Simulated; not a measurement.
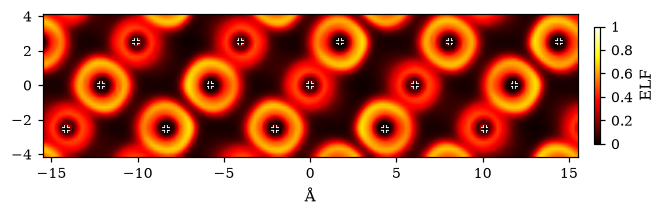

The ELF on a plane through atoms (crosses mark nuclei in the plane).

All numbers below come from DFT PBE+D3(BJ), scalar-relativistic, plane waves, PAW.

Candidates:
A. ZrSe3, a = 5.35 Å, b = 3.72 Å, c = 9.34 Å, α = 90.00°, β = 97.21°, γ = 90.00°. Space group P2₁/m.
B. Bi2Te3, a = 4.39 Å, b = 4.39 Å, c = 30.32 Å, α = 90.00°, β = 90.00°, γ = 120.00°. Space group R-3m.

Q: Which system is this?

A: Candidate B: Bi2Te3 on the (110) plane of the conventional cell, which holds Bi and Te. Bi–Te (3.07 Å): the ELF peaks at about 0.65 in the valence shell of Te, 1.3 Å from its nucleus, and drops to about 0.35 between the two atoms. Bi–Te (3.24 Å): the ELF peaks at about 0.65 in the valence shell of Te, 1.3 Å from its nucleus, and drops to about 0.30 between the two atoms.

Run times: of two timed runs behind this (PBE+D3(BJ) cell relaxation; inputs of 5 to 8 atoms), the shorter needed 2.4 min of wall time and the longer 3.5 min, on 2 to 4 threads of Arm Neoverse N1 or Arm Neoverse V1. The hosts were shared, and the program was a development build.
